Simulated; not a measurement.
**GeSe$_{2}$: geometry relaxation (part 2 of 2)**

GeSe$_{2}$ (I-42d, 6 atoms in the cell); DFT PBE, scalar-relativistic, plane waves, PAW, no spin polarisation; cutoff 420 eV, 6×6×6 k-mesh, Gaussian smearing of 0.02 eV. The structure derives from a Materials Project entry.

Geometry of the input (Å; fractional positions):
```
-2.9683  2.9683  4.7857
2.9683  -2.9683  4.7857
2.9683  2.9683  -4.7857
Ge 0.7500  0.2500  0.5000
Ge 0.0000  0.0000  0.0000
Se 0.6370  0.6250  0.5120
Se 0.3750  0.8870  0.0120
Se 0.8750  0.3630  0.9880
Se 0.1130  0.1250  0.4880
```

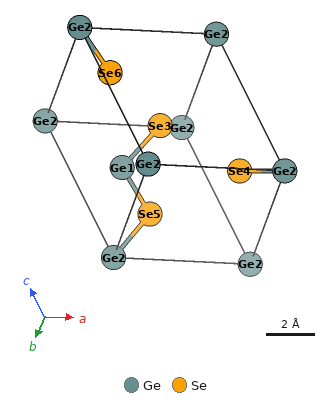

Fig. 1: The geometry at step 2 of the log (ball-and-stick view of the reduced cell, seen at an oblique angle; atoms are numbered from 1 in the order of the input).

### Log, continued
```
relax step   3: F+E_penalty+E_count = -30467.83008699 eV  Δ(F+E_penalty+E_count) = -5.353e-4 eV  max|allowed force component| = 3.549e-3 eV/Å  Δτ_max = 0.0015 Å  P = +0.003 GPa  Ω = 177.130 Å³  energy of the carried Pulay correction = -8.104e-4 eV  (5 SCF iters, dr2 threshold 1.28e-7 eV, accepted)
Initial wavefunctions: pseudopotential atomic-orbital guess (no wavefunctions were taken with the density)
iter 1 solved again at ethr=1.76e-7 eV; its pass at ethr=3.10e-3 eV (dr2=1.62e-4 eV) is discarded
SCF iter   1: F=—  HF=-30467.771043 eV  |F-HF|=—  |Δ(HF+E_count)|=         —  Δρ=9.75e-4  dr2=8.25e-5  ethr=1.76e-7  ⟨swp⟩=2.7  Hψ=9856  notcnv=0
preconditioner: auto → Resta (q_TF=auto, 2.446 Å⁻¹)  ε∞=3.5  [insulator: Δε(μ)=1.633 eV  Ē_g=10.082 eV  σ=0.020 eV  W_gap=1.00  n_scr=50 (ndim 8)  ℏωp=15.8 eV  f_vac=0.168  D(μ)=0.00/eV (n_scr^D=0)  ε∞_Penn≈3.5]
SCF iter   2: F=—  HF=-30467.815381 eV  |F-HF|=—  |Δ(HF+E_count)|=   4.43e-2  Δρ=4.90e-4  dr2=1.00e-5  ethr=8.96e-8  ⟨swp⟩=2.2  Hψ=2465  notcnv=0
SCF iter   3: F=—  HF=-30467.828287 eV  |F-HF|=—  |Δ(HF+E_count)|=   1.29e-2  Δρ=2.05e-4  dr2=4.87e-6  ethr=1.09e-8  ⟨swp⟩=3.6  Hψ=3841  notcnv=0
SCF iter   4: F=—  HF=-30467.830867 eV  |F-HF|=—  |Δ(HF+E_count)|=   2.58e-3  Δρ=2.97e-5  dr2=9.09e-7  ethr=5.30e-9  ⟨swp⟩=2.0  Hψ=2160  notcnv=0
SCF iter   5: F=—  HF=-30467.830908 eV  |F-HF|=—  |Δ(HF+E_count)|=   4.03e-5  Δρ=5.86e-6  dr2=1.28e-7  ethr=9.88e-10  ⟨swp⟩=2.0  Hψ=3058  notcnv=0
SCF iter   6: F=—  HF=-30467.830908 eV  |F-HF|=—  |Δ(HF+E_count)|=   4.10e-7  Δρ=2.47e-6  dr2=1.58e-8  ethr=1.39e-10  ⟨swp⟩=2.0  Hψ=2460  notcnv=0
SCF iter   7: F=—  HF=-30467.830908 eV  |F-HF|=—  |Δ(HF+E_count)|=   5.67e-9  Δρ=6.44e-7  dr2=1.09e-9  ethr=1.72e-11  ⟨swp⟩=2.0  Hψ=2460  notcnv=0
SCF iter   8: F=-30467.830908 eV  HF=-30467.830908 eV  |F-HF|=2.18e-11  |Δ(HF+E_count)|=   3.48e-9  Δρ=1.38e-7  dr2=5.99e-11  ethr=1.00e-12  ⟨swp⟩=4.3  Hψ=8134  notcnv=0
SCF 4 converged in 8 iterations: F = -30467.830908 eV  dr2 = 5.99e-11
relax step   4: F+E_penalty+E_count = -30467.83090796 eV  Δ(F+E_penalty+E_count) = -8.210e-4 eV  max|allowed force component| = 3.668e-3 eV/Å  Δτ_max = 0.0000 Å  P = +0.003 GPa  Ω = 177.130 Å³  stress off target by 4.33e-2 GPa  SCF on the basis re-selected at this cell (its energy is not comparable with the rows above)  (8 SCF iters)
basis re-selected at this cell: Δ(F+E_penalty+E_count) = -8.210e-4 eV, ΔP = +0.001 GPa vs the last step (what re-selecting the basis moved, of the pressure what is left beyond the Pulay correction that the steps carried, after the strain that the cell walked since its last selection, with what the two solves' SCF thresholds leave and, on support functions, any second-order correction that the steps lacked; it is no measure of the basis error at this ecutwfc). This SCF's stress stands 4.33e-2 GPa from its target on what of the cell is left free (relax.cell.stress_tol is 5.00e-2 GPa) and its largest allowed force component is 3.67e-3 eV/Å (relax.f_tol is 5.00e-3 eV/Å): within both
SCF converged after 8 iterations
Free energy (F): -30467.830908 eV
Harris-Foulkes:  -30467.830908 eV  (|F-HF|=2.18e-11)
Internal energy: -30467.830908 eV  (E = F + TS)
E sigma→0 (E₀):  -30467.830908 eV
Fermi energy:    5.747475 eV
--- Per-component energies (eV) ---
  E_band       = -2084.915704
  E_kinetic    = 691.039141
  E_local      = -16722.095144  (includes V_loc(G=0)·N_el)
  E_nonlocal   = -1543.208067
  E_hartree    = 7880.149697
  E_xc         = -564.677383
  E_vxc        = -517.339734  (∫ρ·V_xc dr)
  E_paw        = -11687.060755  (= ΣΔE_a)
  E_vpaw       = 246.391144  (= ΣTr[D̂ρ^β])
  E_aug_tail   = -0.001684  (compensation charges beyond the density's cutoff)
  E_ewald      = -8521.976714
  E_smearing   = -0.000000  (= −TS)
  E_closure    = -0.000000  (closes the sum)
  Σ components = -30467.830908   (vs F -30467.830908, Δ=0.00e0)
--- Forces (eV/Å), atoms counted from 1 ---
  atom   1  Ge     0.00000000     0.00000000     0.00000000
  atom   2  Ge     0.00000000     0.00000000     0.00000000
  atom   3  Se    -0.00000000     0.00366822     0.00000000
  atom   4  Se     0.00366822     0.00000000     0.00000000
  atom   5  Se    -0.00366822     0.00000000     0.00000000
  atom   6  Se     0.00000000    -0.00366822     0.00000000
  max |Σ_I F_I| component: 4.81e-17 eV/Å
--- Stress (GPa, compression-positive) ---
        0.026836       0.000000       0.000000
        0.000000       0.026836      -0.000000
       -0.000000      -0.000000      -0.043315
  P = ⅓ Tr σ = 0.0035 GPa (0.035 kbar)
--- Band table (eV; the first three rows and the last of 30) ---
  k-point 0: bands = ["-42.0951", "-42.0950", "-42.0950", "-42.0948", "-42.0943", "-42.0941", "-42.0940", "-42.0940", "-41.9444", "-41.9442", "-41.9442", "-41.9442", "-41.8886", "-41.8886", "-41.8885", "-41.8885", "-41.8574", "-41.8573", "-41.8573", "-41.8573", "-19.7151", "-19.7073", "-19.7073", "-19.7048", "-19.6960", "-19.6960", "-19.6783", "-19.6766", "-19.6749", "-19.6723", "-8.9028", "-7.1340", "-7.1340", "-6.7902", "-3.9111", "-0.8700", "0.6640", "0.6640", "1.4882", "1.8647", "3.2610", "3.2610", "3.3298", "4.5885", "4.5885", "4.9330", "6.6066", "7.4167", "7.7196", "9.3035", "9.3035", "9.8674", "11.4927", "11.6850", "11.6850", "12.7278"]
  k-point 1: bands = ["-42.0951", "-42.0950", "-42.0949", "-42.0948", "-42.0943", "-42.0940", "-42.0940", "-42.0940", "-41.9444", "-41.9442", "-41.9442", "-41.9442", "-41.8886", "-41.8886", "-41.8885", "-41.8885", "-41.8574", "-41.8574", "-41.8573", "-41.8573", "-19.7148", "-19.7084", "-19.7065", "-19.7038", "-19.6967", "-19.6966", "-19.6780", "-19.6761", "-19.6751", "-19.6725", "-8.7938", "-7.2892", "-7.1628", "-6.8451", "-3.7125", "-1.1794", "0.7612", "0.9525", "1.6680", "1.7827", "3.2762", "3.2850", "3.5287", "4.1384", "4.5153", "4.6681", "7.0368", "7.4715", "8.1502", "9.1284", "9.4227", "9.9289", "10.9996", "11.2230", "12.3479", "12.4677"]
  k-point 2: bands = ["-42.0951", "-42.0950", "-42.0949", "-42.0948", "-42.0942", "-42.0941", "-42.0940", "-42.0940", "-41.9443", "-41.9442", "-41.9442", "-41.9442", "-41.8886", "-41.8886", "-41.8886", "-41.8885", "-41.8574", "-41.8574", "-41.8573", "-41.8573", "-19.7138", "-19.7103", "-19.7044", "-19.7022", "-19.6986", "-19.6981", "-19.6774", "-19.6757", "-19.6751", "-19.6730", "-8.4926", "-7.6445", "-7.1979", "-6.9985", "-3.2145", "-1.8296", "1.1102", "1.3782", "1.6001", "2.0501", "2.8445", "3.3258", "3.9516", "4.1488", "4.4096", "4.5191", "7.0411", "7.2041", "8.5958", "9.1527", "9.4332", "9.7957", "10.1664", "11.3695", "12.1295", "12.4700"]
  k-point 29: bands = ["-42.0950", "-42.0950", "-42.0949", "-42.0949", "-42.0941", "-42.0941", "-42.0940", "-42.0940", "-41.9443", "-41.9443", "-41.9442", "-41.9442", "-41.8886", "-41.8886", "-41.8885", "-41.8885", "-41.8573", "-41.8573", "-41.8573", "-41.8573", "-19.7099", "-19.7099", "-19.7086", "-19.7086", "-19.6947", "-19.6947", "-19.6771", "-19.6771", "-19.6740", "-19.6740", "-8.0742", "-8.0742", "-7.1852", "-7.1852", "-2.4471", "-2.4471", "1.3713", "1.3713", "2.8005", "2.8005", "2.9273", "2.9273", "3.1703", "3.1703", "4.5642", "4.5642", "6.5621", "6.5621", "7.9691", "7.9691", "9.4842", "9.4842", "11.5715", "11.5715", "11.7269", "11.7269"]
--- Relaxed structure (3 steps of the walk, 3 accepted, 1 SCFs on fresh bases) ---
  F+E_penalty+E_count = -30467.83090796 eV   max|allowed force component| = 3.668e-3 eV/Å   (the final SCF, on the basis selected at the relaxed cell)
  cell:  # Å, volume = 177.1298 Å³
    - [-3.0212119865035048, 3.0212119865035048, 4.851422961858943]
    - [3.0212119865035048, -3.0212119865035048, 4.851422961858943]
    - [3.0212119865035048, 3.0212119865035048, -4.851422961858943]
  atoms:
    - { symbol: Ge, position: [0.75, 0.24999999999999997, 0.49999999999999994] }
    - { symbol: Ge, position: [9.740225511045369e-20, 9.740225511045409e-20, 1.948045102209076e-19] }
    - { symbol: Se, position: [0.6400250777278245, 0.6250000000000001, 0.5150250777278242] }
    - { symbol: Se, position: [0.3750000000000002, 0.8900250777278245, 0.015025077727824188] }
    - { symbol: Se, position: [0.8750000000000001, 0.35997492227217576, 0.9849749222721759] }
    - { symbol: Se, position: [0.10997492227217583, 0.125, 0.4849749222721758] }
```

### Trajectory as extended XYZ (Å, eV, eV/Å), 4 frames, from step=1 to step=4
```
6
Lattice="-2.9683 2.9683 4.7857 2.9683 -2.9683 4.7857 2.9683 2.9683 -4.7857" Properties=species:S:1:pos:R:3:forces:R:3 step=1 energy=-30467.78779 pressure_GPa=2.07
Ge    0.0000    2.9683    2.3928    0.0000   0.0000   0.0000
Ge    0.0000    0.0000    0.0000    0.0000   0.0000   0.0000
Se    1.4842    1.5557    3.5892    0.0000  -0.2934   0.0000
Se    1.5557   -1.4842    5.9821   -0.2934   0.0000   0.0000
Se    1.4127    4.4525    1.1964    0.2934   0.0000   0.0000
Se    1.4842    1.4127   -1.1964    0.0000   0.2934   0.0000
6
Lattice="-3.0161 3.0161 4.8592 3.0161 -3.0161 4.8592 3.0161 3.0161 -4.8592" Properties=species:S:1:pos:R:3:forces:R:3 step=2 energy=-30467.82955 pressure_GPa=0.17
Ge    0.0000    3.0161    2.4296    0.0000   0.0000   0.0000
Ge    0.0000    0.0000    0.0000    0.0000   0.0000   0.0000
Se    1.5081    1.6002    3.6444    0.0000  -0.0347   0.0000
Se    1.6002   -1.5081    6.0740   -0.0347   0.0000   0.0000
Se    1.4159    4.5242    1.2148    0.0347   0.0000   0.0000
Se    1.5081    1.4159   -1.2148    0.0000   0.0347   0.0000
6
Lattice="-3.0212 3.0212 4.8514 3.0212 -3.0212 4.8514 3.0212 3.0212 -4.8514" Properties=species:S:1:pos:R:3:forces:R:3 step=3 energy=-30467.83009 pressure_GPa=0.00
Ge    0.0000    3.0212    2.4257    0.0000   0.0000   0.0000
Ge    0.0000    0.0000    0.0000    0.0000   0.0000   0.0000
Se    1.5106    1.6014    3.6386    0.0000   0.0035   0.0000
Se    1.6014   -1.5106    6.0643    0.0035   0.0000   0.0000
Se    1.4198    4.5318    1.2129   -0.0035   0.0000   0.0000
Se    1.5106    1.4198   -1.2129    0.0000  -0.0035   0.0000
6
Lattice="-3.0212 3.0212 4.8514 3.0212 -3.0212 4.8514 3.0212 3.0212 -4.8514" Properties=species:S:1:pos:R:3:forces:R:3 step=4 energy=-30467.83091 pressure_GPa=0.00
Ge    0.0000    3.0212    2.4257    0.0000   0.0000   0.0000
Ge    0.0000    0.0000    0.0000    0.0000   0.0000   0.0000
Se    1.5106    1.6014    3.6386    0.0000   0.0037   0.0000
Se    1.6014   -1.5106    6.0643    0.0037   0.0000   0.0000
Se    1.4198    4.5318    1.2129   -0.0037   0.0000   0.0000
Se    1.5106    1.4198   -1.2129    0.0000  -0.0037   0.0000
```

### Summary

```json
{"quantity": "outcome", "value": "converged"}
{"quantity": "space group (tolerance 0.01 Å)", "value": "I-42d (122)"}
{"quantity": "electrons treated", "value": "92"}
{"quantity": "free energy", "value": "−30467.8309 eV"}
{"quantity": "Fermi energy", "value": "5.747 eV"}
{"quantity": "gap on the k-point mesh", "value": "1.63 eV"}
{"quantity": "pressure", "value": "0.00 GPa"}
{"quantity": "final volume", "value": "177.13 Å³"}
{"quantity": "largest force (length of the vector) at the end", "value": "0.004 eV/Å"}
{"quantity": "final cell", "value": "a = 6.465 Å, b = 6.465 Å, c = 6.465 Å, α = 124.28°, β = 124.28°, γ = 82.74°"}
{"quantity": "hardware", "value": "4 threads of Intel Xeon @ 2.50GHz (Skylake/Cascade Lake), 189 GiB of memory available, shared host"}
{"quantity": "wall time", "value": "1.8 min (CPU time 4.7 min)"}
{"quantity": "peak memory", "value": "0.7 GiB"}
```
